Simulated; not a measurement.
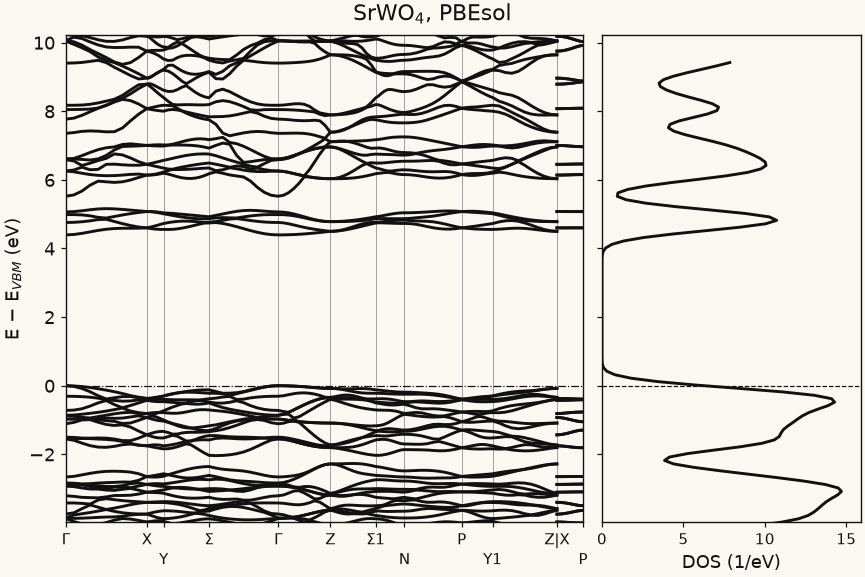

Band structure and density of states. Energies are counted from the top of the valence band. The DOS curve is built from the levels of the k mesh with Gaussians 0.55 eV wide, which also blur the band edges; ripples of that width can come from the mesh.

The material is SrWO₄, space group I4_1/a (No. 88), 12 atoms in the primitive cell; a = 5.440 Å, c = 11.940 Å (tetragonal axes).

Computed with an electronic-structure code: PBEsol, built-in PAW, no spin polarisation, no spin-orbit coupling, 7×7×7 k mesh, 420 eV cutoff, Fermi-Dirac smearing of 0.05 eV.

Metal, semiconductor or insulator, and what is the gap?

The material is gapped. The gap along this path is 4.39 eV and direct: both edges lie at Γ. At Z the top valence band lies only 0.08 eV lower.

How many bands meet at the valence-band top?

Two bands meet at the valence-band top at Γ: it is doubly degenerate (spin aside).

How much do the top valence band and the lowest conduction band disperse along the path?

The top valence band spans 0.4 eV and the lowest conduction band 0.4 eV.

Spin-orbit coupling is left out, which matters for W. The PAW data sets were made with another functional. LDA, GGA and most meta-GGA functionals understate gaps. The cell is a database's computed one. In reduced coordinates of the cell that was run, X is (0, 0, 0.5), Y is (−0.104, 0.104, 0.5), Σ is (−0.302, 0.302, 0.302), Z is (0.5, 0.5, −0.5), Σ1 is (0.302, 0.698, −0.302), N is (0, 0.5, 0), P is (0.25, 0.25, 0.25) and Y1 is (0.5, 0.5, −0.104).

The PBEsol band structure behind this (12 atoms in its input) took 83 s of wall time on 4 threads of AMD EPYC 7571, with a peak memory of 1.3 GiB. Launch command: `dft run input.yaml --threads 4 --pin off --max-ram 11264MiB --backend cpu --events-out ev --progress --plain --runs-dir out`. The host was shared, so the time is rough. The program was a development build.
